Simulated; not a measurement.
## Run report: Cu, geometry relaxation (part 2 of 2)

Continued. System: Cu (4 atoms in the cell). Method: DFT PBE, scalar-relativistic, plane waves, PAW, no spin polarisation; cutoff 420 eV, 9×9×17 k-mesh, Gaussian smearing of 0.1 eV. The structure derives from an entry of the Crystallography Open Database. It belongs to a series of runs on one base structure; here: film's bulk on the substrate's plane, third vector and atoms relaxed.

Geometry of the input (Å; fractional positions):
```
5.2013  0.0000  0.0000
-2.6007  4.5045  0.0000
-1.3003  0.7507  2.0628
Cu 0.0000  0.5000  0.0000
Cu 0.5000  0.5000  0.0000
Cu 0.0000  0.0000  0.0000
Cu 0.5000  0.0000  0.0000
```

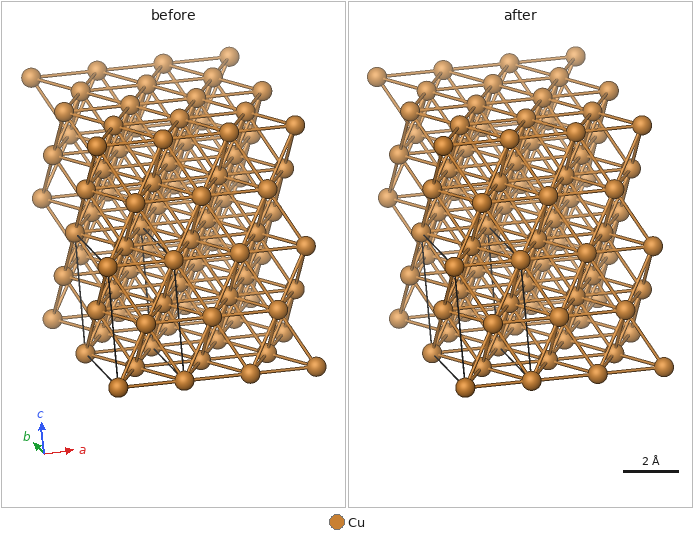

Fig. 1: Before (left) and after (right) the relaxation, at one scale (ball-and-stick view of the reduced cell, repeated 3 × 2 × 2, seen slightly off an axis). Over 2 geometry steps the energy falls by 0.2 meV per atom. All forces vanish by symmetry, so only the cell relaxes. Pressure: −1.32 GPa at the start and −1.97 GPa at the end. The atoms keep their places relative to the cell (all moves are under 0.005 Å). Cell: a 2.551 → 2.556 Å (+0.2 %), b = c 4.476 → 4.484 Å (+0.2 %), α 71.0° → 70.9°, β 88.7° → 89.0°, γ 88.7° → 89.0°. Volume +0.5 %. Among the contacts that change: Cu1–Cu1 2.551 → 2.556 Å. The space group, which depends on the tolerance, stays R-3m (No. 166). A last SCF at the same geometry on a re-selected plane-wave basis shifts the energy by next to nothing (0.0 meV per atom). (Atoms are counted from 1 in the order of the input.)

```
basis re-selected at this cell: Δ(F+E_penalty+E_count) = -1.641e-4 eV, ΔP = -0.005 GPa vs the last step (what re-selecting the basis moved, of the pressure what is left beyond the Pulay correction that the steps carried, after the strain that the cell walked since its last selection, with what the two solves' SCF thresholds leave and, on support functions, any second-order correction that the steps lacked; it is no measure of the basis error at this ecutwfc). This SCF's stress stands 3.53e-2 GPa from its target on what of the cell is left free (relax.cell.stress_tol is 1.00e-1 GPa) and its largest allowed force component is 2.29e-29 eV/Å (relax.f_tol is 1.00e-2 eV/Å): within both
SCF converged after 6 iterations
Free energy (F): -26500.686710 eV
Harris-Foulkes:  -26500.686710 eV  (|F-HF|=7.28e-12)
Internal energy: -26500.679672 eV  (E = F + TS)
E sigma→0 (E₀):  -26500.683191 eV
Entropy (-TS):   -0.007038 eV (-1.760 meV/atom)
Fermi energy:    16.209212 eV
--- Per-component energies (eV) ---
  E_band       = -1476.067266
  E_kinetic    = 1198.472507
  E_local      = -16405.401700  (includes V_loc(G=0)·N_el)
  E_nonlocal   = 1560.411030
  E_hartree    = 7220.620252
  E_xc         = -357.397481
  E_vxc        = -461.152814  (∫ρ·V_xc dr)
  E_paw        = -6652.718322  (= ΣΔE_a)
  E_vpaw       = -1809.637899  (= ΣTr[D̂ρ^β])
  E_aug_tail   = 0.001121  (compensation charges beyond the density's cutoff)
  E_ewald      = -13064.667079
  E_smearing   = -0.007038  (= −TS)
  E_closure    = -0.000000  (closes the sum)
  Σ components = -26500.686710   (vs F -26500.686710, Δ=0.00e0)
--- Forces (eV/Å), atoms counted from 1 ---
  atom   1  Cu     0.00000000    -0.00000000    -0.00000000
  atom   2  Cu     0.00000000    -0.00000000     0.00000000
  atom   3  Cu    -0.00000000    -0.00000000    -0.00000000
  atom   4  Cu     0.00000000    -0.00000000     0.00000000
  max |Σ_I F_I| component: 1.01e-28 eV/Å
--- Stress (GPa, compression-positive) ---
       -2.972989       0.038350       0.024356
        0.038350      -2.928705      -0.014062
        0.024356      -0.014062      -0.006382
  P = ⅓ Tr σ = -1.9694 GPa (-19.694 kbar)
--- Band table (eV; the first three rows and the last of 385) ---
  k-point 0: bands = ["-96.3246", "-96.3131", "-96.3131", "-96.3086", "-53.7367", "-53.7345", "-53.7345", "-53.6816", "-53.6760", "-53.6635", "-53.6635", "-53.6522", "-53.6522", "-53.6502", "-53.6403", "-53.6380", "6.9829", "11.2294", "11.2294", "11.4616", "11.9138", "13.1598", "13.1598", "13.2192", "13.2214", "13.3163", "13.3163", "13.3459", "14.0635", "14.0714", "14.5813", "14.5813", "14.5940", "14.6356", "14.6356", "14.7485", "14.7638", "15.1404", "15.1404", "17.6312", "19.6868", "19.6868", "23.0718", "28.6224", "29.4361", "33.4441"]
  k-point 1: bands = ["-96.3242", "-96.3129", "-96.3129", "-96.3087", "-53.7345", "-53.7328", "-53.7328", "-53.6832", "-53.6752", "-53.6659", "-53.6659", "-53.6537", "-53.6531", "-53.6531", "-53.6409", "-53.6386", "7.1112", "11.2907", "11.2907", "11.5001", "11.9491", "13.2031", "13.2031", "13.2475", "13.2496", "13.2700", "13.2700", "13.3170", "14.0503", "14.0581", "14.1762", "14.1762", "14.5630", "14.5841", "14.5841", "14.5904", "14.7296", "15.6187", "15.6187", "17.5652", "19.8392", "19.8392", "23.4845", "28.4888", "28.8083", "33.8448"]
  k-point 2: bands = ["-96.3228", "-96.3124", "-96.3124", "-96.3092", "-53.7282", "-53.7280", "-53.7280", "-53.6879", "-53.6727", "-53.6725", "-53.6725", "-53.6637", "-53.6556", "-53.6556", "-53.6426", "-53.6402", "7.4912", "11.4647", "11.4647", "11.6118", "12.0491", "13.1232", "13.1232", "13.2382", "13.3229", "13.3233", "13.3314", "13.3314", "13.6323", "13.6323", "14.0210", "14.0282", "14.1844", "14.4315", "14.5921", "14.5921", "14.6796", "16.2097", "16.2097", "17.4239", "20.3262", "20.3262", "24.5960", "26.7102", "29.3514", "34.0601"]
  k-point 384: bands = ["-96.3193", "-96.3135", "-96.3129", "-96.3129", "-53.7121", "-53.7121", "-53.7116", "-53.6779", "-53.6779", "-53.6724", "-53.6680", "-53.6638", "-53.6617", "-53.6617", "-53.6612", "-53.6499", "8.7400", "10.7626", "11.5244", "11.5244", "12.3468", "12.8029", "12.8661", "12.8661", "12.9487", "12.9487", "13.5690", "13.5981", "13.6845", "13.7341", "13.7341", "13.8515", "14.1105", "14.2542", "14.2544", "14.2544", "14.3778", "14.4615", "15.8279", "15.8279", "23.8371", "23.8371", "28.8760", "28.8760", "30.7384", "31.0632"]
--- Relaxed structure (3 steps of the walk, 3 accepted, 1 SCFs on fresh bases) ---
  F+E_penalty+E_count = -26500.68670981 eV   max|allowed force component| = 2.288e-29 eV/Å   (the final SCF, on the basis selected at the relaxed cell)
  cell:  # Å, volume = 48.5565 Å³
    - [5.201304596338423, 1.7742833097779066e-6, 0.005654099304703638]
    - [-2.6006507615447885, 4.5044628004203675, -0.005654099301888391]
    - [-1.2980835527444243, 0.7494488886159313, 2.0706080921486714]
  atoms:
    - { symbol: Cu, position: [1.940721888749053e-17, 0.5, 2.168404344971009e-19] }
    - { symbol: Cu, position: [0.5, 0.5, -1.1651856505365677e-19] }
    - { symbol: Cu, position: [1.2157062154008058e-37, -1.2157062153976747e-37, 7.29423729221472e-37] }
    - { symbol: Cu, position: [0.5, -5.421010862427522e-20, -2.168404344971009e-19] }
```

## Trajectory as extended XYZ (Å, eV, eV/Å), 4 frames, from step=1 to step=4
```
4
Lattice="5.2013 0.0000 0.0000 -2.6007 4.5045 0.0000 -1.3003 0.7507 2.0628" Properties=species:S:1:pos:R:3:forces:R:3 step=1 energy=-26500.68590 pressure_GPa=-1.32
Cu   -1.3003    2.2522    0.0000    0.0000   0.0000   0.0000
Cu    1.3003    2.2522    0.0000    0.0000   0.0000   0.0000
Cu    0.0000    0.0000    0.0000    0.0000   0.0000   0.0000
Cu    2.6007    0.0000    0.0000    0.0000   0.0000   0.0000
4
Lattice="5.2013 0.0000 0.0014 -2.6007 4.5045 -0.0014 -1.2998 0.7504 2.0661" Properties=species:S:1:pos:R:3:forces:R:3 step=2 energy=-26500.68633 pressure_GPa=-1.58
Cu   -1.3003    2.2522   -0.0007    0.0000   0.0000   0.0000
Cu    1.3003    2.2522    0.0000    0.0000   0.0000   0.0000
Cu    0.0000    0.0000    0.0000    0.0000   0.0000   0.0000
Cu    2.6007    0.0000    0.0007    0.0000   0.0000   0.0000
4
Lattice="5.2013 0.0000 0.0057 -2.6007 4.5045 -0.0057 -1.2981 0.7494 2.0706" Properties=species:S:1:pos:R:3:forces:R:3 step=3 energy=-26500.68655 pressure_GPa=-1.96
Cu   -1.3003    2.2522   -0.0028    0.0000   0.0000   0.0000
Cu    1.3003    2.2522    0.0000    0.0000   0.0000   0.0000
Cu    0.0000    0.0000    0.0000    0.0000   0.0000   0.0000
Cu    2.6007    0.0000    0.0028    0.0000   0.0000   0.0000
4
Lattice="5.2013 0.0000 0.0057 -2.6007 4.5045 -0.0057 -1.2981 0.7494 2.0706" Properties=species:S:1:pos:R:3:forces:R:3 step=4 energy=-26500.68671 pressure_GPa=-1.97
Cu   -1.3003    2.2522   -0.0028    0.0000   0.0000   0.0000
Cu    1.3003    2.2522    0.0000    0.0000   0.0000   0.0000
Cu    0.0000    0.0000    0.0000    0.0000   0.0000   0.0000
Cu    2.6007    0.0000    0.0028    0.0000   0.0000   0.0000
```

Cost: a run of the PBE cell relaxation behind this (4 atoms in its input) took 11 s (wall time) on 8 threads of Intel Xeon 6975P-C (Granite Rapids), with a peak memory of 0.96 GiB. Command: `dft run input.yaml --threads 8 --pin off --max-ram 20480MiB --backend cpu --events-out ev --progress --plain --runs-dir out`. The host was shared, so the time is rough. The program was a development build.
